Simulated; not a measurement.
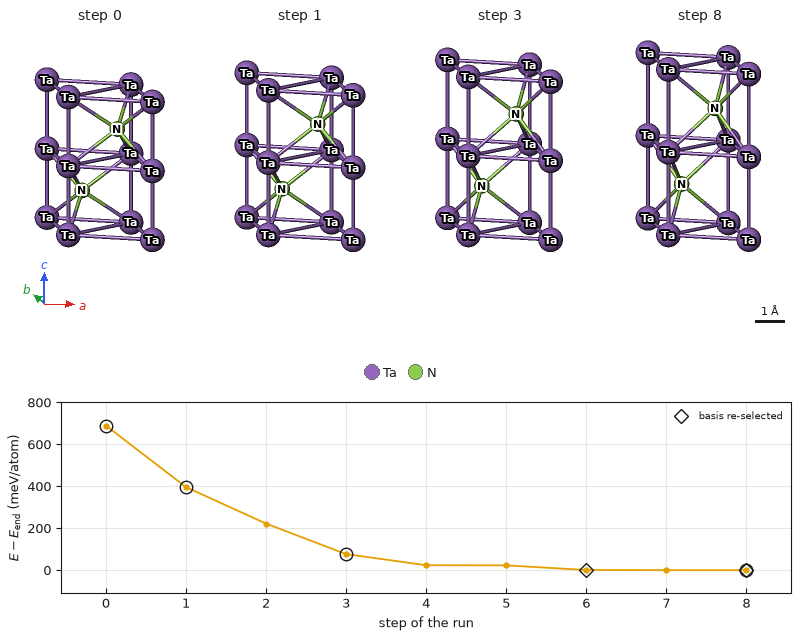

Frames of a relaxation of crystalline TaN (set up in P6_3/mmc) (coarse preliminary run), marked on the history of the run. A ball-and-stick model of the cell of the calculation, seen slightly off an axis.

All numbers below come from an electronic-structure code, DFT PBE, scalar-relativistic, plane waves, PAW.

Input
```yaml
crystal:
  lattice:
    - [3.0480019786, 0.0, 0.0]
    - [-1.5240009893, 2.6396471442, 0.0]
    - [0.0, 0.0, 4.918]
  atoms:
    - { symbol: Ta, position: [0.0, 0.0, 0.0] }
    - { symbol: Ta, position: [0.0, 0.0, 0.5] }
    - { symbol: "N", position: [0.3333333333, 0.6666666667, 0.25] }
    - { symbol: "N", position: [0.6666666667, 0.3333333333, 0.75] }
basis:
  ecutwfc: 420
kpoints:
  mp_grid: { grid: [6, 6, 4] }
hamiltonian:
  xc: pbe
scf:
  occupations: { method: gaussian, width: 0.1 }
output:
  forces: true
  stress: true
  eigenvalues: true
relax:
  adjacent_minimum: "off"
  f_tol: 0.05
  max_steps: 80
  cell: { stress_tol: 0.5 }
```

Launched with:
```bash
dft run input.yaml --threads 1 --pin off --max-ram 2560MiB --backend cpu --events-out ev --progress --plain --runs-dir out
```

What happens along the run?

No atom moves by more than 0.005 Å relative to the cell. Cell: a = b 3.048 → 2.918 Å (−4.3 %), c 4.918 → 5.906 Å (+20.1 %). Volume +10.1 %. Near-neighbour distances that change, for instance: Ta1–Ta2 2.459 → 2.953 Å, Ta1–Ta1 3.048 → 2.918 Å, Ta1–N3 2.147 → 2.240 Å. Among the angles between lasting bonds that change: Ta1–N4–Ta2 69.9° → 82.5°, Ta1–N4–Ta1 90.5° → 81.3°, Ta1–N4–Ta2 131.6° → 135.8°. The space group stays P6_3/mmc (No. 194). Over 6 accepted moves (8 points after the start) the energy falls by 690 meV per atom. All forces vanish by symmetry, so only the cell relaxes. The pressure goes from 59.40 to 0.09 GPa. The SCF was repeated twice at an unchanged geometry on a basis and grid sized afresh for the cell, which shifted the energy by 22.1 meV per atom at most. Energy changes below include the shifts from bases selected anew. From step 0 to 1: volume +6.6 %, energy −294 meV per atom. From step 1 to 3: volume +2.8 %, energy −320 meV per atom. From step 3 to 8: volume +0.4 %, energy −76.7 meV per atom.

| step | E − E(0), meV/atom | pressure, GPa | volume, Å³/atom | note |
| --- | --- | --- | --- | --- |
| 0 | 0.00 | 59.40 | 9.892 |  |
| 1 | -293.51 | 24.55 | 10.548 |  |
| 2 | -467.67 | 9.30 | 10.829 |  |
| 3 | -613.30 | 3.39 | 10.849 |  |
| 4 | -666.29 | 2.65 | 10.752 |  |
| 5 | -667.05 | 0.13 | 10.835 |  |
| 6 | -689.17 | 1.93 | 10.835 | same geometry, new basis |
| 7 | -689.83 | 0.08 | 10.891 |  |
| 8 | -690.03 | 0.09 | 10.891 | same geometry, new basis |

Timing: a run of the PBE cell relaxation behind this (4 atoms in its input) took 20 s (wall time) on one thread of Arm Neoverse V1. The host was shared with other jobs. The program was a development build.
